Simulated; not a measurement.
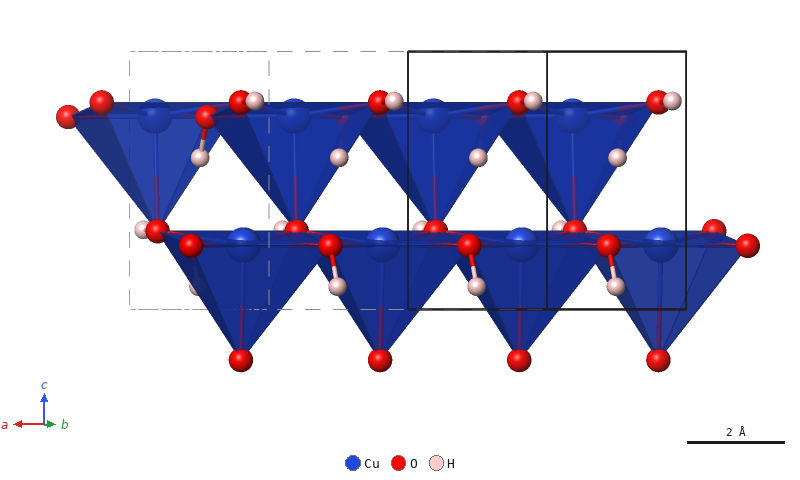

The structure above is drawn in polyhedral style and viewed along [110]. Shown are 3×1×1 repeats of the conventional unit cell, one of them outlined in solid lines. Some neighbours outside the box are added.

Lattice: a = 2.98 Å, b = 10.72 Å, c = 5.32 Å, α = 90.00°, β = 90.00°, γ = 90.00°.

Bonding distances used: Cu–O up to 2.50 Å, H–O up to 1.27 Å (cut-off distances).

The composition is CuH₂O₂.

Which Bravais lattice does it have?

Answer. Base-centred orthorhombic.

In how many dimensions do the bonds extend?

Answer. The contacts within bonding distance build CuH2O2 layers parallel to (010).

State the type of polyhedra and their mode of sharing.

Answer. The polyhedra are CuO5 square pyramids; they share corners and edges.

Shown is a structure as deposited in the Crystallography Open Database, scaled to 103.6 % of the listed volume, as it stood before any relaxation. It was run through an electronic-structure code as a DFT input.

At this level of theory the cell isn't at rest (stretched, at -5 GPa and forces up to 3.2 eV/Å), so its distances can differ from those at equilibrium, the more so the softer the solid.

Run time: the run behind this (10 atoms in its input) took 1.9 min on one thread (processor not recorded). The program was a development build.
